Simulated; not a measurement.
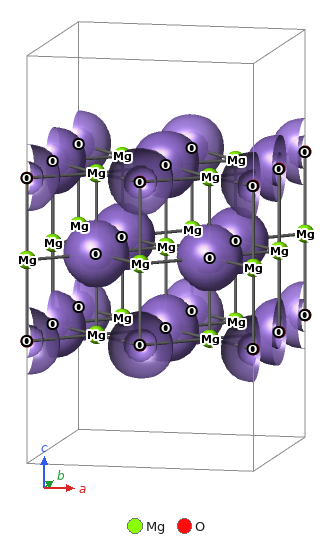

Figure 1: MgO (slab). Isosurface of the electron localisation function at 0.75 (purple), seen at an oblique angle. Only the valence region is drawn (cores and ρ < 0.01 e/Å³ removed). Sticks mark near contacts.

Not relaxed (largest force 0.4 eV/Å); PAW files of the earlier set (soft_1).

Theory: DFT PBE, scalar-relativistic, plane waves, PAW.

```yaml
crystal:
  lattice:
    - [6.01718, 0.00000, 0.00000]
    - [0.00000, 6.01718, 0.00000]
    - [0.00000, 0.00000, 20.87996]
  atoms:
    - { symbol: Mg, position: [0.25000, 0.25000, 0.19157] }
    - { symbol: Mg, position: [0.25000, 0.75000, 0.19157] }
    - { symbol: Mg, position: [0.75000, 0.25000, 0.19157] }
    - { symbol: Mg, position: [0.75000, 0.75000, 0.19157] }
    - { symbol: O, position: [0.00000, 0.00000, 0.19157] }
    - { symbol: O, position: [0.00000, 0.50000, 0.19157] }
    - { symbol: O, position: [0.50000, 0.00000, 0.19157] }
    - { symbol: O, position: [0.50000, 0.50000, 0.19157] }
    - { symbol: Mg, position: [0.00000, 0.00000, 0.29370] }
    - { symbol: Mg, position: [0.00000, 0.50000, 0.29370] }
    - { symbol: Mg, position: [0.50000, 0.00000, 0.29370] }
    - { symbol: Mg, position: [0.50000, 0.50000, 0.29370] }
    - { symbol: O, position: [0.25000, 0.25000, 0.29323] }
    - { symbol: O, position: [0.25000, 0.75000, 0.29323] }
    - { symbol: O, position: [0.75000, 0.25000, 0.29323] }
    - { symbol: O, position: [0.75000, 0.75000, 0.29323] }
    - { symbol: Mg, position: [0.25000, 0.25000, 0.39421] }
    - { symbol: Mg, position: [0.25000, 0.75000, 0.39421] }
    - { symbol: Mg, position: [0.75000, 0.25000, 0.39421] }
    - { symbol: Mg, position: [0.75000, 0.75000, 0.39421] }
    - { symbol: O, position: [0.00000, 0.00000, 0.39655] }
    - { symbol: O, position: [0.00000, 0.50000, 0.39655] }
    - { symbol: O, position: [0.50000, 0.00000, 0.39655] }
    - { symbol: O, position: [0.50000, 0.50000, 0.39655] }
```

Question: Identify the bonds, lone pairs and shells in this picture.

Answer: At this value the surface marks out twelve regions wrapped around O (the valence shell of each), counted in one cell of 24 atoms. Counts are for one cell; the picture repeats the cell along the surface.

Values along some short contacts:
Mg–O (2.11 Å): the ELF peaks at about 0.80 in the valence shell of O, 0.7 Å from its nucleus, and is about 0.35 at the midpoint; an ionic contact with no shared pair.

A run of the PBE single point behind this (24 atoms in its input) needed 22 s of wall time on 8 threads of Arm Neoverse N1, with a peak memory of 2.4 GiB. Command: `dft run input.yaml --threads 8 --pin off --max-ram 22528MiB --backend cpu --events-out ev --progress --plain --runs-dir out`. The host was shared with other jobs. The program was a development build.
